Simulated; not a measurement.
# TePb (Fm-3m): settings compared

The runs below take TePb through relaxation of the atoms, single point, with LDA, PBE.

Everything below comes from runs of the program. Logs are shortened: lines on timing, memory, paths and dates and some standing lists are left out, and cuts for length are marked.

## (1) Starting point

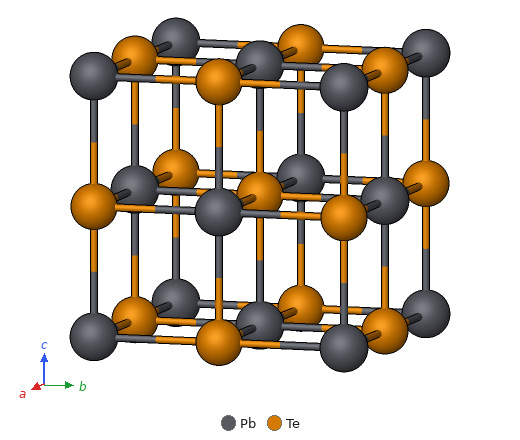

The structure, seen slightly off an axis (lead dark grey, tellurium orange).

## (2) Relaxation of the atoms, LDA, non-collinear spin, ferromagnetic start (atoms moved at random, drawn with an rms of 0.05 Å)

The input, input.yaml:

```yaml
crystal:
  lattice:
    - [0.0, 3.231, 3.231]
    - [3.231, 0.0, 3.231]
    - [3.231, 3.231, 0.0]
  atoms:
    - { symbol: Pb, position: [0.001902, -0.007219, 9.1e-05], spin: 0.501, spin_axis: [0.57735, 0.57735, 0.57735] }
    - { symbol: Te, position: [0.490005, 0.514559, 0.50254] }
kpoints:
  mp_grid: { grid: [5, 5, 5] }
scf:
  occupations: { method: methfessel_paxton, width: 0.01 }
hamiltonian:
  xc: lda
  pseudopotentials:
    kind: all_electron
    lapw: { basis_error: 0.001 }
    dirac_shells: { Pb: ["4p", "4d"], Te: ["3p", "3d"] }
magnetization:
  noncollinear: true
output:
  forces: true
  stress: true
relax:
  f_tol: 0.01
  max_steps: 60
```

Potentials or basis: all-electron LAPW, inner shells corrected to Dirac's equation.

Command:

```sh
dft run input.yaml --threads 1 --pin off --max-ram 2560MiB --backend cpu --events-out ev --progress --plain --runs-dir out
```

The log of the run:

```text
Warning: RAYON_NUM_THREADS=1 ignored (pool sized by the plan → 1); use --threads N
The last accepted step is kept in <dir> (removed where the run ends without a failure and the disk answers)
LAPW: plane waves up to 7.370 Å⁻¹, error target 1.0e-3 eV per atom; small_component_spin mean_spin; Te in spheres of 1.500 Å, 24 of its electrons in bands, Dirac shells [2p, 3p, 3d]; Pb in spheres of 1.559 Å, 36 of its electrons in bands, Dirac shells [2p, 3p, 4p, 3d, 4d] (how accurate: hamiltonian.pseudopotentials.lapw.basis_error, Limitations)
Engine: dft, x86_64-unknown-linux-gnu
Pseudopotentials: kind: all_electron
Pseudopotential: Pb, LAPW, valence charge 36, lapw/all_electron/scalar/gaussian/Pb, Koelling and Harmon's equation with Dirac's for 2p 3p 4p 3d 4d, gaussian nucleus
Pseudopotential: Te, LAPW, valence charge 24, lapw/all_electron/scalar/gaussian/Te, Koelling and Harmon's equation with Dirac's for 2p 3p 3d, gaussian nucleus
Functional definition: SPW92
  exchange = slater_x
  correlation = pw_c
this run first makes a single point of its starting geometry on two collinear spin channels, or without spin where it has no moments, for its own SCFs to start from. `scf.lower_state_search: off` leaves that single point out
Crystal: 2 atoms, lattice volume = 67.459 Å³
Basis set: ecut = 206.95056873660744 eV, 459 PW (Γ), exchange–correlation at level 2
Bands: 37, of which v1, the nominal top of the filled ones, is band 30 counted from 1 (29 counted from 0)
Symmetry: 1 space group operations
Space group: P1 (ITA 1), of the structure as read, at distance tolerance 4.1e-5 Å
Magnetic group: BNS 1.1 (UNI 1), of the structure as read, at distance tolerance 4.1e-5 Å
k-points: 63 of 125 (time reversal used)
Non-local potential: Pb, projectors of the file, none
Non-local potential: Te, projectors of the file, none
Initial density: superposition of atomic densities (chi_scale 0.1, normalization cell)
Starting moments: Σ|m| = 0.501 μB on 1 of 2 sites
Initial wavefunctions: plane waves of lowest kinetic energy (no species holds an atomic orbital)
Functional: x = slater, c = lda
iter 1 solved again at ethr=6.50e-4 eV; its pass at ethr=1.00e-1 eV (dr2=3.90e-1 eV) is discarded
SCF iter   1: F=—  HF=-753814.008226 eV  |F-HF|=—  |Δ(HF+E_count)|=         —  Δρ=9.44e-3 (↑9.44e-3 ↓7.54e-3)  dr2=3.90e-1  dr2_m=1.07e-2  M=0.000 μB ∫|m|=0.065 μB  β_m=0.30  ethr=6.50e-4  ⟨swp⟩=2.7  Hψ=28932  notcnv=0
preconditioner: auto → none  [insulator: Δε(μ)=1.153 eV  Ē_g=16.642 eV  σ=0.010 eV  W_gap=1.00  n_scr=14 (ndim 8)  ℏωp=20.2 eV  f_vac=0.105  D(μ)=0.00/eV (n_scr^D=0)  ε∞_Penn≈2.5]
SCF iter   2: F=—  HF=-753813.906559 eV  |F-HF|=—  |Δ(HF+E_count)|=   1.02e-1  S|Δr|=    0.00e0  Δρ=4.75e-3 (↑4.75e-3 ↓3.82e-3)  dr2=5.18e-2  dr2_m=5.28e-3  M=0.000 μB ∫|m|=0.052 μB  β_m=0.30  ethr=6.50e-4  ⟨swp⟩=2.0  Hψ=14489  notcnv=0  defer=2
SCF iter   3: F=—  HF=-753813.901113 eV  |F-HF|=—  |Δ(HF+E_count)|=   5.45e-3  S|Δr|=    0.00e0  Δρ=2.61e-3 (↑2.61e-3 ↓2.39e-3)  dr2=5.35e-3  dr2_m=2.64e-3  M=0.000 μB ∫|m|=0.040 μB  β_m=0.30  ethr=8.64e-5  ⟨swp⟩=2.0  Hψ=14492  notcnv=0
iter 4 solved again at ethr=4.49e-7 eV; its pass at ethr=8.91e-6 eV (dr2=2.69e-4 eV) is discarded
SCF iter   4: F=—  HF=-753813.903113 eV  |F-HF|=—  |Δ(HF+E_count)|=   2.00e-3  S|Δr|=    0.00e0  Δρ=1.51e-3 (↑1.51e-3 ↓1.51e-3)  dr2=2.69e-4  dr2_m=1.33e-3  M=0.000 μB ∫|m|=0.031 μB  β_m=0.30  ethr=4.49e-7  ⟨swp⟩=2.0  Hψ=23501  notcnv=0
SCF iter   5: F=—  HF=-753813.904656 eV  |F-HF|=—  |Δ(HF+E_count)|=   1.54e-3  S|Δr|=    0.00e0  Δρ=1.07e-3 (↑1.03e-3 ↓1.07e-3)  dr2=1.52e-5  dr2_m=6.77e-4  M=0.000 μB ∫|m|=0.024 μB  β_m=0.30  ethr=4.49e-7  ⟨swp⟩=2.0  Hψ=13608  notcnv=0
SCF iter   6: F=—  HF=-753813.905496 eV  |F-HF|=—  |Δ(HF+E_count)|=   8.40e-4  S|Δr|=    0.00e0  Δρ=7.51e-4 (↑7.48e-4 ↓7.51e-4)  dr2=7.32e-7  dr2_m=3.47e-4  M=0.000 μB ∫|m|=0.018 μB  β_m=0.30  ethr=2.53e-8  ⟨swp⟩=3.0  Hψ=14108  notcnv=0
SCF iter   7: F=—  HF=-753813.905943 eV  |F-HF|=—  |Δ(HF+E_count)|=   4.46e-4  S|Δr|=    0.00e0  Δρ=5.40e-4 (↑5.39e-4 ↓5.40e-4)  dr2=2.73e-8  dr2_m=1.80e-4  M=0.000 μB ∫|m|=0.014 μB  β_m=0.30  ethr=1.22e-9  ⟨swp⟩=3.0  Hψ=14869  notcnv=0
Mixer restart at iter 7: flushing history
spin-set hold released at iteration 7 (site moments contracting): the magnetisation degrees of freedom join the quasi-Newton model from the next iteration; the mixer history was flushed
SCF iter   8: F=—  HF=-753813.906180 eV  |F-HF|=—  |Δ(HF+E_count)|=   2.37e-4  S|Δr|=    0.00e0  Δρ=3.90e-4 (↑3.89e-4 ↓3.90e-4)  dr2=1.17e-8  dr2_m=9.39e-5  M=0.000 μB ∫|m|=0.010 μB  β_m=0.65  ethr=4.54e-11  ⟨swp⟩=4.0  Hψ=15265  notcnv=0
[... 40 lines left out ...]
SCF iter   1: F=—  HF=-753813.906873 eV  |F-HF|=—  |Δ(HF+E_count)|=         —  Δρ=1.21e-3  dr2=1.65e-3  dr2_m=8.63e-14  ethr=2.88e-5  |M|=4.77e-9 ∫|m|=2.97e-6 μB  β_m=0.30  ⟨swp⟩=4.0  Hψ=17323  notcnv=0
preconditioner: auto → none  [insulator: Δε(μ)=1.133 eV  Ē_g=16.203 eV  σ=0.010 eV  W_gap=1.00  n_scr=14 (ndim 8)  ℏωp=20.2 eV  f_vac=0.131  D(μ)=0.00/eV (n_scr^D=0)  ε∞_Penn≈2.6]
SCF iter   2: F=—  HF=-753813.906440 eV  |F-HF|=—  |Δ(HF+E_count)|=   4.33e-4  S|Δr|=    0.00e0  Δρ=7.09e-4  dr2=4.37e-4  dr2_m=2.72e-14  ethr=2.76e-6  |M|=1.54e-10 ∫|m|=7.92e-7 μB  β_m=0.45  ⟨swp⟩=2.0  Hψ=13409  notcnv=0
iter 3 solved again at ethr=3.78e-8 eV; its pass at ethr=7.29e-7 eV (dr2=2.27e-5 eV) is discarded
SCF iter   3: F=—  HF=-753813.906317 eV  |F-HF|=—  |Δ(HF+E_count)|=   1.24e-4  S|Δr|=    0.00e0  Δρ=1.88e-4  dr2=2.27e-5  dr2_m=9.75e-15  ethr=3.78e-8  |M|=6.45e-11 ∫|m|=1.28e-7 μB  β_m=0.52  ⟨swp⟩=2.0  Hψ=22810  notcnv=0
SCF iter   4: F=—  HF=-753813.906314 eV  |F-HF|=—  |Δ(HF+E_count)|=   2.60e-6  S|Δr|=    0.00e0  Δρ=3.11e-5  dr2=7.21e-7  dr2_m=2.22e-15  ethr=3.78e-8  |M|=2.03e-10 ∫|m|=1.15e-7 μB  β_m=0.52  ⟨swp⟩=2.0  Hψ=13389  notcnv=0
SCF iter   5: F=-753813.906314 eV  HF=-753813.906314 eV  |F-HF|=3.43e-8  |Δ(HF+E_count)|=   1.41e-7  S|Δr|=    0.00e0  Δρ=8.74e-6  dr2=5.98e-8  dr2_m=9.63e-16  ethr=1.20e-9  |M|=7.81e-12 ∫|m|=2.60e-8 μB  ⟨swp⟩=2.0  Hψ=13389  notcnv=0
the starting moments were not kept: the SCF closed with an absolute magnetisation of 2.6e-8 μB, where they sum to 0.501 μB in size (1 site). That is at most 0.1 of that sum. Measured as dr2_m measures the in/out step, that magnetisation stands 2.6e-17 eV from none, at or under the dr2_threshold of 1.0e-7 eV: it is no larger than a step whose dr2_m would equal this threshold.
SCF 5 converged in 5 iterations: F = -753813.906314 eV  dr2 = 5.98e-8
relax step   4: F+E_penalty+E_count = -753813.90631384 eV  Δ(F+E_penalty+E_count) = +1.667e-4 eV  max|allowed force component| = 8.540e-3 eV/Å  Δτ_max = 0.0313 Å  (5 SCF iters, rejected (line search))
Moments: of one size on atoms that these operations exchange, one fixing the others by the rotation that the starting moments gave each, and all in one plane where the starting moments lie in one or along one axis (crystal.symmetry.detect: false holds none)
SCF iter   1: F=—  HF=-753813.906925 eV  |F-HF|=—  |Δ(HF+E_count)|=         —  Δρ=1.06e-3  dr2=1.27e-3  dr2_m=4.06e-14  ethr=2.13e-5  |M|=4.73e-9 ∫|m|=1.91e-6 μB  β_m=0.30  ⟨swp⟩=4.0  Hψ=17342  notcnv=0
preconditioner: auto → none  [insulator: Δε(μ)=1.126 eV  Ē_g=16.197 eV  σ=0.010 eV  W_gap=1.00  n_scr=14 (ndim 8)  ℏωp=20.2 eV  f_vac=0.132  D(μ)=0.00/eV (n_scr^D=0)  ε∞_Penn≈2.6]
SCF iter   2: F=—  HF=-753813.906589 eV  |F-HF|=—  |Δ(HF+E_count)|=   3.36e-4  S|Δr|=    0.00e0  Δρ=6.17e-4  dr2=3.34e-4  dr2_m=1.51e-14  ethr=2.12e-6  |M|=1.22e-9 ∫|m|=6.47e-7 μB  β_m=0.45  ⟨swp⟩=2.0  Hψ=13398  notcnv=0
iter 3 solved again at ethr=2.85e-8 eV; its pass at ethr=5.57e-7 eV (dr2=1.71e-5 eV) is discarded
SCF iter   3: F=—  HF=-753813.906492 eV  |F-HF|=—  |Δ(HF+E_count)|=   9.71e-5  S|Δr|=    0.00e0  Δρ=1.62e-4  dr2=1.71e-5  dr2_m=5.50e-15  ethr=2.85e-8  |M|=3.09e-14 ∫|m|=1.07e-7 μB  β_m=0.52  ⟨swp⟩=2.0  Hψ=22718  notcnv=0
SCF iter   4: F=—  HF=-753813.906489 eV  |F-HF|=—  |Δ(HF+E_count)|=   2.13e-6  S|Δr|=    0.00e0  Δρ=2.67e-5  dr2=5.15e-7  dr2_m=1.16e-15  ethr=2.85e-8  |M|=8.88e-11 ∫|m|=1.03e-7 μB  β_m=0.53  ⟨swp⟩=2.0  Hψ=13389  notcnv=0
SCF iter   5: F=-753813.906489 eV  HF=-753813.906489 eV  |F-HF|=2.44e-8  |Δ(HF+E_count)|=   8.68e-8  S|Δr|=    0.00e0  Δρ=7.29e-6  dr2=4.26e-8  dr2_m=5.88e-16  ethr=8.59e-10  |M|=6.00e-15 ∫|m|=2.03e-8 μB  ⟨swp⟩=2.0  Hψ=13389  notcnv=0
the starting moments were not kept: the SCF closed with an absolute magnetisation of 2.0e-8 μB, where they sum to 0.501 μB in size (1 site). That is at most 0.1 of that sum. Measured as dr2_m measures the in/out step, that magnetisation stands 1.5e-17 eV from none, at or under the dr2_threshold of 1.0e-7 eV: it is no larger than a step whose dr2_m would equal this threshold.
SCF 6 converged in 5 iterations: F = -753813.906489 eV  dr2 = 4.26e-8
relax step   5: F+E_penalty+E_count = -753813.90648927 eV  Δ(F+E_penalty+E_count) = -8.697e-6 eV  max|allowed force component| = 8.377e-4 eV/Å  Δτ_max = 0.0039 Å  (5 SCF iters, accepted)
SCF converged after 5 iterations
Stability not checked: this state was not tested for a lower state beside it, because cold or Methfessel-Paxton smearing, or corrected tetrahedra, fill the levels in a way that the test cannot read (fill_not_monotonic; see scf.lower_state_search)
Magnetization: |M| = 0.0000 μB,  M = (+0.0000, +0.0000, +0.0000) μB
Absolute magnetization: 0.0000 μB (∫|m|)
  site 0: m = (+0.0000, -0.0000, -0.0000) μB, |m| = 0.0000 μB  (R = 1.56 Å)
  site 1: m = (-0.0000, +0.0000, +0.0000) μB, |m| = 0.0000 μB  (R = 1.50 Å)
Free energy (F): -753813.906489 eV
Harris-Foulkes:  -753813.906489 eV  (|F-HF|=2.44e-8)
Internal energy: -753813.906489 eV  (E = F + TS)
E sigma→0 (E₀):  -753813.906489 eV
Fermi energy:    11.883282 eV
Step filling:    the computed levels leave a gap of 1.1269 eV = 112.7 smearing widths at the electron count; against every level under it full and every level over it empty, smearing changes F+E_penalty+E_count by +0.00e0 meV and its σ→0 estimate by +0.00e0 meV
--- Per-component energies (eV) ---
  E_band       = -3417.526954
  E_kinetic    = 856764.422511
  E_xc         = -14949.363594
  E_electrostatic = -1595628.965406  (all electrons and nuclei)
  E_smearing   = -0.000000  (= −TS)
  E_closure    = 0.000000  (closes the sum)
  E_atoms      = -753805.149571  (free atoms, spherical and without spin; not in F)
  Σ components = -753813.906489   (vs F -753813.906489, Δ=0.00e0)
  Basis errors (estimates in eV, not in F): energy 3.4e-4 per atom: plane waves 3.3e-4 (1.8e-4 summed), levels above the bands 0.0e0, relativity 5.5e-9, radial functions 7.6e-6, core shells 5.1e-8; eigenvalues (radial functions only) 4.2e-7; not estimated: angular momenta, meshes, grids; target (lapw.basis_error) 1.0e-3; muffin-tin radii Te 1.500 Å, Pb 1.559 Å
--- Forces (eV/Å), atoms counted from 1 ---
  atom   1  Pb     0.00000353     0.00082621    -0.00080358
  atom   2  Te    -0.00001572    -0.00084918     0.00082695
  max |Σ_I F_I| component: 2.34e-5 eV/Å
--- Stress (GPa, compression-positive) ---
       -1.549700      -0.026269       0.027034
       -0.026269      -1.625937      -0.019019
        0.027034      -0.019019      -1.621552
  P = ⅓ Tr σ = -1.5991 GPa (-15.991 kbar)
--- Relaxed structure (5 steps of the walk, 4 accepted, 0 SCFs on fresh bases) ---
  F+E_penalty+E_count = -753813.90648927 eV   max|allowed force component| = 8.377e-4 eV/Å
  atoms:
    - { symbol: Pb, position: [0.00084145443597456, -0.008425251040347257, 0.003429262305403073] }
    - { symbol: Te, position: [0.49106554556402565, 0.5157652510403474, 0.49920173769459675] }
```

Run time: 10 min. Hardware: 1 thread of Intel Xeon Platinum 8488C (Sapphire Rapids), shared host; peak memory 0.85 GiB.

What came out:

| Quantity | Value |
| --- | --- |
| Free energy | -753813.9065 eV |
| Energy gained by relaxing | 0.0 meV/atom |
| Ionic steps | 4 |
| Pressure after relaxing | -1.6 GPa |
| Band gap on the k mesh | 1.13 eV |
| Net moment | 0.00 μB per cell |
| Absolute moment | 0.00 μB per cell |

Final structure:
```
CELL_PARAMETERS angstrom
0.00000 3.23100 3.23100
3.23100 0.00000 3.23100
3.23100 3.23100 0.00000
ATOMIC_POSITIONS crystal
Pb 0.00084 0.99157 0.00343
Te 0.49107 0.51577 0.49920
```

Moments on the atoms (μB; x, y, z):
```
Pb  0.00 0.00 0.00
Te  0.00 0.00 0.00
```

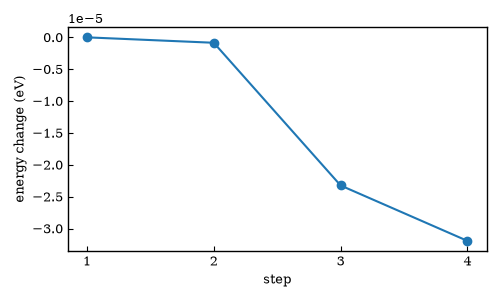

Energy along the run.

Caveat: the program listed the state as in doubt; spin-orbit coupling is left out, which moves the levels of the heavy elements; an odd mesh through Γ misses points on the zone boundary, where band edges often lie; the starting moments weren't kept.

[end of part 1 of 2]
